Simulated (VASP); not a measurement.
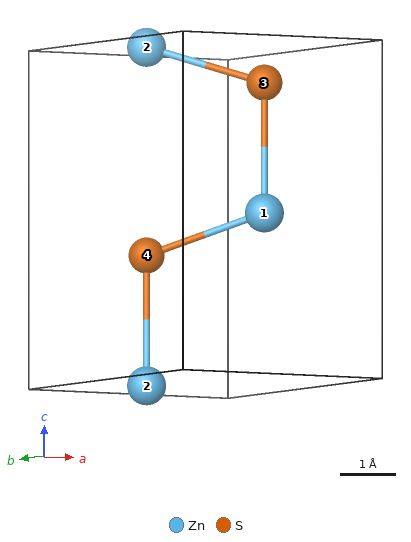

**Figure 1.** The structure as given in the input (ball-and-stick view of the cell of the calculation, seen at an oblique angle; atoms are numbered from 1 in the order of the input). Near neighbours in the crystal (not all of them lie inside the picture): Zn has 4 S at 2.31 to 2.40 Å; S has 4 Zn at 2.31 to 2.40 Å.

**ZnS: dielectric calculation**

- system: ZnS (P6₃mc, 4 atoms in the cell)
- method: Kohn-Sham DFT of a periodic cell, PBE, VASP PAW PBE potentials, recommended, no spin polarisation (VASP 6.6.1)

The structure derives from an entry of the Crystallography Open Database. It belongs to a series of runs on one base structure; here: grid = ENCUT=350 k=8x8x4 EDIFF=1e-08 PREC=Accurate LREAL=False SIGMA=0.01.

### OSZICAR
```
N       E                     dE             d eps       ncg     rms          rms(c)
DAV:   1     0.199209568786E+03    0.19921E+03   -0.14013E+04  1320   0.151E+03
DAV:   2     0.256074792396E+01   -0.19665E+03   -0.19231E+03  1422   0.319E+02
DAV:   3    -0.141727139868E+02   -0.16733E+02   -0.16655E+02  1560   0.101E+02
DAV:   4    -0.145017500118E+02   -0.32904E+00   -0.32870E+00  1572   0.147E+01
DAV:   5    -0.145082837968E+02   -0.65338E-02   -0.65332E-02  1584   0.202E+00    0.994E+00
DAV:   6    -0.136374503284E+02    0.87083E+00   -0.20168E+00  2068   0.428E+01    0.778E+00
DAV:   7    -0.136687043792E+02   -0.31254E-01   -0.19942E+00  1458   0.805E+00    0.335E+00
DAV:   8    -0.136495458337E+02    0.19159E-01   -0.12243E-01  1770   0.476E+00    0.113E+00
DAV:   9    -0.136503787652E+02   -0.83293E-03   -0.21451E-02  1818   0.266E+00    0.295E-01
DAV:  10    -0.136505275250E+02   -0.14876E-03   -0.14351E-03  1530   0.437E-01    0.187E-01
[... 125 further cycles ...]
RMM:   5    -0.115487401733E+01   -0.28997E-01   -0.58757E-03  2220   0.409E-01    0.654E-02
RMM:   6    -0.115407676107E+01    0.79726E-03   -0.85592E-04  2198   0.139E-01    0.217E-02
RMM:   7    -0.115579757130E+01   -0.17208E-02   -0.11066E-04  2287   0.498E-02    0.125E-02
RMM:   8    -0.115633285150E+01   -0.53528E-03   -0.20553E-05  2220   0.209E-02    0.258E-03
RMM:   9    -0.115633390679E+01   -0.10553E-05   -0.15875E-07  2282   0.554E-03    0.103E-03
RMM:  10    -0.115634092138E+01   -0.70146E-05   -0.31874E-07  2180   0.193E-03    0.301E-04
RMM:  11    -0.115635837294E+01   -0.17452E-04   -0.48088E-07  2331   0.575E-04    0.122E-04
RMM:  12    -0.115635470454E+01    0.36684E-05   -0.25364E-07  2106   0.319E-04    0.382E-05
RMM:  13    -0.115635518748E+01   -0.48294E-06   -0.49275E-07  1423   0.157E-04    0.237E-05
RMM:  14    -0.115635527404E+01   -0.86554E-07   -0.36701E-07  1067   0.129E-04    0.706E-06
```

### Parts of OUTCAR
```
PREC = Accurate
   ENCUT = 350
   EDIFF = 1E-8
   ISMEAR = 0
   LREAL = F
   LASPH = T
   NELM = 100
   ISIF = 2
   GGA = PE
   LEPSILON = T

 Found     30 irreducible k-points:

 Following reciprocal coordinates:
            Coordinates               Weight
  0.000000  0.000000  0.000000      1.000000
  0.125000  0.000000  0.000000      6.000000
  0.250000  0.000000  0.000000      6.000000
  0.375000  0.000000  0.000000      6.000000
  0.500000  0.000000  0.000000      3.000000
  0.125000  0.125000  0.000000      6.000000
   k-points           NKPTS =     30   k-points in BZ     NKDIM =     30   number of bands    NBANDS=     22
   number of dos      NEDOS =    301   number of ions     NIONS =      4
   total plane-waves  NPLWV =  23040
   dimension x,y,z NGX =    24 NGY =   24 NGZ =   40
   dimension x,y,z NGXF=    48 NGYF=   48 NGZF=   80
   ions per type =               2   2
   NGX,Y,Z   is equivalent  to a cutoff of  10.47, 10.47, 10.67 a.u.
   NGXF,Y,Z  is equivalent  to a cutoff of  20.94, 20.94, 21.33 a.u.
 SYSTEM =  unknown system
   PREC   = accura    normal or accurate (medium, high low for compatibility)
   ISTART =      0    job   : 0-new  1-cont  2-samecut
   ICHARG =      2    charge: 1-file 2-atom 10-const
   ISPIN  =      1    spin polarized calculation?
   LNONCOLLINEAR =      F non collinear calculations
   LSORBIT =      F    spin-orbit coupling
   LASPH  =      T    aspherical Exc in radial PAW
   ENCUT  =  350.0 eV  25.72 Ry    5.07 a.u.   5.81  5.81  9.51*2*pi/ulx,y,z
   NELM   =    100;   NELMIN=  2; NELMDL= -5     # of ELM steps
   EDIFF  = 0.1E-07   stopping-criterion for ELM
   LREAL  =      F    real-space projection
   EDIFFG = 0.1E-06   stopping-criterion for IOM
   NSW    =      0    number of steps for IOM
   IBRION =     -1    ionic relax: 0-MD 1-quasi-New 2-CG
   NFREE  =      0    steps in history (QN), initial steepest desc. (CG)
   ISIF   =      2    stress and relaxation
   ISYM   =      2    0-nonsym 1-usesym 2-fastsym
   POTIM  = 0.5000    time-step for ionic-motion
   TEBEG  =    0.0;   TEEND  =   0.0 temperature during run
   PSTRESS=    0.0 pullay stress
   NELECT =      36.0000    total number of electrons
   NUPDOWN=      -1.0000    fix difference up-down
   EMIN   =  10.00;   EMAX   =-10.00  energy-range for DOS
   EFERMI =   0.00;   METHOD = LEGACY
   ISMEAR =     0;   SIGMA  =   0.01  broadening in eV -4-tet -1-fermi 0-gaus
   EFERMI_NEDOS =   21; number of points for ismear=-14 and -15
   IALGO  =     38    algorithm
   IMIX   =      4    mixing-type and parameters
     AMIX     =   0.40;   BMIX     =  1.00
     AMIX_MAG =   1.60;   BMIX_MAG =  1.00
  volume/ion in A,a.u.               =      19.60       132.29
  Fermi-wavevector in a.u.,A,eV,Ry     =   1.262943  2.386617 21.701647  1.595026
  Thomas-Fermi vector in A             =   2.396326
   LORBIT       =      0    0 simple, 1 ext, 2 COOP (PROOUT), +10 PAW based schemes
   GGA     = PE    functional components
   LHFCALC =     F    Hartree Fock is set to
   AEXX    =    0.0000 exact exchange contribution
   IVDW    =     0    specifies the selected vdW correction
   LEPSILON=     T    determine dielectric tensor
   LRPA    =     F    only Hartree local field effects (RPA)
 non-spin polarized calculation
 Gauss-broadening in eV      SIGMA  =   0.01
  energy-cutoff  :      350.00
  volume of cell :       78.41
 maximum number of plane-waves:      1184
 NGX is ok and might be reduce to    24
   NGX = 11   NGY = 11   NGZ = 19

--------------------------------------- Ionic step        1  -------------------------------------------

 number of electron      35.9999988 magnetization

 E-fermi :   2.2675     XC(G=0):  -9.6519     alpha+bet : -8.1080

 val. band max:        2.1653137526   @ k =   0.0000   0.0000   0.0000
 cond. band min:       4.4144199356   @ k =   0.0000   0.0000   0.0000
 fundamental gap:      2.2491061830
 Fermi energy:         2.2674648637

 k-point     1 :       0.0000    0.0000    0.0000
  band No.  band energies     occupation
      1     -11.0315      2.00000
      2     -10.1080      2.00000
      3      -4.1921      2.00000
      4      -4.1921      2.00000
      5      -4.1276      2.00000
      6      -4.1276      2.00000
      7      -4.1194      2.00000
      8      -3.7107      2.00000
      9      -3.7107      2.00000
     10      -3.6308      2.00000
     11      -3.6308      2.00000
     12      -3.4737      2.00000
     13      -3.0012      2.00000
     14       1.3081      2.00000
     15       1.3081      2.00000
     16       2.1555      2.00000
     17       2.1555      2.00000
     18       2.1653      2.00000
     19       4.4144      0.00000
     20       5.1598      0.00000
     21       8.4645      0.00000
     22       8.4646      0.00000

 k-point     2 :       0.1250    0.0000    0.0000
  band No.  band energies     occupation
      1     -10.9251      2.00000
      2     -10.0469      2.00000
      3      -4.2009      2.00000
      4      -4.1668      2.00000
      5      -4.1207      2.00000
      6      -4.0951      2.00000
      7      -4.0928      2.00000
      8      -3.7258      2.00000
      9      -3.7126      2.00000
     10      -3.6926      2.00000
     11      -3.6265      2.00000
     12      -3.4207      2.00000
     13      -2.8541      2.00000
     14       0.5054      2.00000
     15       1.0596      2.00000
     16       1.2797      2.00000
     17       2.0086      2.00000
     18       2.0354      2.00000
     19       5.1934      0.00000
     20       5.8655      0.00000
     21       8.0651      0.00000
     22       8.8023      0.00000

 k-point     3 :       0.2500    0.0000    0.0000
  band No.  band energies     occupation
      1     -10.6399      2.00000
      2      -9.9039      2.00000
      3      -4.2032      2.00000
      4      -4.1108      2.00000
      5      -4.0977      2.00000
      6      -4.0138      2.00000
      7      -4.0125      2.00000
      8      -3.7566      2.00000
      9      -3.7381      2.00000
     10      -3.7055      2.00000
     11      -3.6168      2.00000
     12      -3.3730      2.00000
     13      -2.5085      2.00000
     14      -0.8191      2.00000
     15      -0.0873      2.00000
     16       0.5425      2.00000
     17       1.6275      2.00000
     18       1.6555      2.00000
     19       6.1116      0.00000
     20       6.2145      0.00000
     21       8.1284      0.00000
     22       8.7094      0.00000

 k-point     4 :       0.3750    0.0000    0.0000
  band No.  band energies     occupation
      1     -10.2877      2.00000
      2      -9.7881      2.00000
      3      -4.1734      2.00000
      4      -4.0659      2.00000
      5      -4.0342      2.00000
      6      -3.9251      2.00000
      7      -3.8913      2.00000
      8      -3.7993      2.00000
      9      -3.7105      2.00000
     10      -3.6765      2.00000
     11      -3.6047      2.00000
     12      -3.3174      2.00000
     13      -2.5370      2.00000
     14      -1.5382      2.00000
     15      -1.0876      2.00000
     16       0.0907      2.00000
     17       1.0063      2.00000
     18       1.3186      2.00000
     19       5.9055      0.00000
     20       6.4218      0.00000
     21       7.6264      0.00000
     22       9.1490      0.00000

 k-point     5 :       0.5000    0.0000    0.0000
  band No.  band energies     occupation
      1     -10.0949      2.00000
      2      -9.7730      2.00000
      3      -4.1577      2.00000
      4      -4.0518      2.00000
      5      -3.9416      2.00000
      6      -3.8885      2.00000
      7      -3.8513      2.00000
      8      -3.7974      2.00000
      9      -3.6561      2.00000
     10      -3.5981      2.00000
     11      -3.5362      2.00000
     12      -3.5189      2.00000
     13      -2.6532      2.00000
     14      -2.0474      2.00000
     15      -0.9914      2.00000
     16      -0.0855      2.00000
     17       0.6062      2.00000
     18       1.1840      2.00000
     19       5.7811      0.00000
     20       6.4328      0.00000
     21       7.3488      0.00000
     22       9.3056      0.00000

 k-point     6 :       0.1250    0.1250    0.0000
  band No.  band energies     occupation
      1     -10.7287      2.00000
      2      -9.9446      2.00000
      3      -4.1956      2.00000
      4      -4.1355      2.00000
      5      -4.0873      2.00000
      6      -4.0728      2.00000
      7      -4.0226      2.00000
      8      -3.7427      2.00000
      9      -3.7372      2.00000
     10      -3.7106      2.00000
     11      -3.6203      2.00000
     12      -3.3849      2.00000
     13      -2.6013      2.00000
     14      -0.3569      2.00000
     15       0.1514      2.00000
     16       0.6843      2.00000
     17       1.6277      2.00000
     18       1.7796      2.00000
     19       6.0224      0.00000
     20       6.6537      0.00000
     21       7.7736      0.00000
     22       8.7158      0.00000

 [... further k-points ...]

  FORCE on cell =-STRESS in cart. coord.  units (eV):
  Direction    XX          YY          ZZ          XY          YZ          ZX
  --------------------------------------------------------------------------------------
  -------------------------------------------------------------------------------------
  Total        1.4472666      1.4472666      0.4441608      0.0000000      0.0000000      0.0000000
  in kB       29.5722103     29.5722103      9.0756033      0.0000000      0.0000000      0.0000000
  external PRESSURE =      22.7400080 kB  Pullay stress =       0.0000000 kB

 VOLUME and BASIS-vectors are now :
 -----------------------------------------------------------------------------
  energy-cutoff  :      350.00
  volume of cell :       78.41
      direct lattice vectors                 reciprocal lattice vectors
     3.811000000  0.000000000  0.000000000     0.262398321  0.151495741  0.000000000
    -1.905500000  3.300422814  0.000000000     0.000000000  0.302991482  0.000000000
     0.000000000  0.000000000  6.234000000     0.000000000  0.000000000  0.160410651

 POSITION                                       TOTAL-FORCE (eV/Angst)
 -----------------------------------------------------------------------------------
      1.90550      1.10014      3.11700        -0.000000      0.000000      0.321468
     -0.00000      2.20028      0.00000         0.000000     -0.000000      0.321468
      1.90550      1.10014      5.51709        -0.000000      0.000000     -0.321468
     -0.00000      2.20028      2.40009         0.000000     -0.000000     -0.321468
 -----------------------------------------------------------------------------------
    total drift:                               -0.000001     -0.000001     -0.000392

  FREE ENERGIE OF THE ION-ELECTRON SYSTEM (eV)
  ---------------------------------------------------
  free  energy   TOTEN  =       -13.6507707167 eV

  energy  without entropy=      -13.6507707167  energy(sigma->0) =      -13.65077072

 HEAD OF MICROSCOPIC STATIC DIELECTRIC TENSOR (INDEPENDENT PARTICLE, excluding Hartree and local field effects)
 ------------------------------------------------------
           6.284242     0.000000     0.000000
           0.000000     6.284242     0.000000
          -0.000000     0.000000     6.318670
 ------------------------------------------------------

 Free energy of the ion-electron system (eV)
  ---------------------------------------------------
  ---------------------------------------------------
  free energy    TOTEN  =        -1.14045867 eV

  energy without entropy =       -1.14045867

------------------------ aborting loop because EDIFF is reached ----------------------------------------

--------------------------------------- Ionic step        2  -------------------------------------------

------------------------ aborting loop because EDIFF is reached ----------------------------------------

--------------------------------------- Ionic step        3  -------------------------------------------

 Free energy of the ion-electron system (eV)
  ---------------------------------------------------
  ---------------------------------------------------
  free energy    TOTEN  =        -1.15635527 eV

  energy without entropy =       -1.15635527

------------------------ aborting loop because EDIFF is reached ----------------------------------------

 PIEZOELECTRIC TENSOR FIELD DIRECTION 3  (e Angst)
 -----------------------------------------------------------------------------
     1.67133  0.00000  0.00000           ( -0.01443  0.00000  0.00000)
     0.00000  1.67133 -0.00000           (  0.00000 -0.01443  0.00000)
     0.00000  0.00000 -3.99826           (  0.00000  0.00000  0.00917)

 PIEZOELECTRIC TENSOR FIELD DIRECTION 3  (C/m^2)
 -----------------------------------------------------------------------------
     0.34150  0.00000  0.00000
     0.00000  0.34150 -0.00000
     0.00000  0.00000 -0.81697

 MACROSCOPIC STATIC DIELECTRIC TENSOR (including local field effects in DFT)
 ------------------------------------------------------
           5.880108    -0.000000     0.000000
           0.000000     5.880108     0.000000
           0.000000     0.000000     5.938021
 ------------------------------------------------------

 PIEZOELECTRIC TENSOR (including local field effects)  for field in x, y, z        (e  Angst)
          XX          YY          ZZ          XY          YZ          ZX
  --------------------------------------------------------------------------------
  x    -0.00000    -0.00000     0.00000    -0.00000     0.00000     1.66680
  y     0.00000    -0.00000     0.00000     0.00000     1.66679     0.00000
  z     1.67133     1.67133    -3.99826     0.00000     0.00000     0.00000

 PIEZOELECTRIC TENSOR (including local field effects)  for field in x, y, z        (C/m^2)
          XX          YY          ZZ          XY          YZ          ZX
  --------------------------------------------------------------------------------
  x    -0.00000    -0.00000     0.00000    -0.00000     0.00000     0.34058
  y     0.00000    -0.00000     0.00000     0.00000     0.34058     0.00000
  z     0.34150     0.34150    -0.81697     0.00000     0.00000     0.00000

 BORN EFFECTIVE CHARGES (including local field effects) (in |e|, cummulative output)
 ---------------------------------------------------------------------------------
 ion    1
    1     1.95107     0.00000     0.00000
    2    -0.00000     1.95107    -0.00000
    3     0.00000     0.00000     2.05539
 ion    2
    1     1.95107     0.00000     0.00000
    2    -0.00000     1.95107     0.00000
    3     0.00000     0.00000     2.05539
 ion    3
    1    -1.95107     0.00000     0.00000
    2     0.00000    -1.95107     0.00000
    3     0.00000     0.00000    -2.05539
 ion    4
    1    -1.95107     0.00000    -0.00000
    2     0.00000    -1.95107     0.00000
    3     0.00000     0.00000    -2.05539
```

### CONTCAR
```
ZnS
   1.00000000000000
     3.8109999999999999    0.0000000000000000    0.0000000000000000
    -1.9055000000000000    3.3004228138000000    0.0000000000000000
     0.0000000000000000    0.0000000000000000    6.2340000000000000
  Zn              S
     2     2
Direct
     0.6666666667000030    0.3333333332999970    0.5000000000000000
     0.3333333332999970    0.6666666667000030    0.0000000000000000
     0.6666666667000030    0.3333333332999970    0.8849999999999980
     0.3333333332999970    0.6666666667000030    0.3849999999999980

  0.00000000E+00  0.00000000E+00  0.00000000E+00
  0.00000000E+00  0.00000000E+00  0.00000000E+00
  0.00000000E+00  0.00000000E+00  0.00000000E+00
  0.00000000E+00  0.00000000E+00  0.00000000E+00
```

This output came from the following input.

### INCAR
```
PREC = Accurate
ENCUT = 350
EDIFF = 1E-8
ISMEAR = 0
SIGMA = 0.01
LREAL = F
LASPH = T
NELM = 100
ALGO = Normal
ISIF = 2
LWAVE = F
LCHARG = F
GGA = PE
LEPSILON = T
```

### KPOINTS
```
Automatic mesh
0
Gamma
  8 8 4
```

### POSCAR
```
ZnS
1.0
    3.8110000000      0.0000000000      0.0000000000
   -1.9055000000      3.3004228138      0.0000000000
    0.0000000000      0.0000000000      6.2340000000
Zn S
2 2
Direct
    0.6666666667      0.3333333333      0.5000000000
    0.3333333333      0.6666666667      0.0000000000
    0.6666666667      0.3333333333      0.8850000000
    0.3333333333      0.6666666667      0.3850000000
```

Run as:
```bash
cat potpaw_PBE.64/Zn/POTCAR potpaw_PBE.64/S/POTCAR > POTCAR
mpirun -np 1 vasp_std > vasp.out
```

### Results in brief

| quantity | value |
| --- | --- |
| outcome | converged |
| space group (tolerance 0.01 Å) | P6₃mc (186) |
| electrons treated | 36 |
| Fermi energy of the self-consistent step | 2.267 eV |
| gap on the k-point mesh | 2.25 eV |
| ε∞ (xx, yy, zz) | 5.88, 5.88, 5.94 |
| hardware | 1 thread of Intel Xeon (Sapphire Rapids), 64 GiB of memory available, shared host |
| wall time | 3.1 min |
| peak memory | 0.3 GiB |

### Remarks

Settings noted for this run: grid = ENCUT=350 k=8x8x4 EDIFF=1e-08 PREC=Accurate LREAL=False SIGMA=0.01. The settings depart from the standard set-up of this series, which can bear on the numbers.
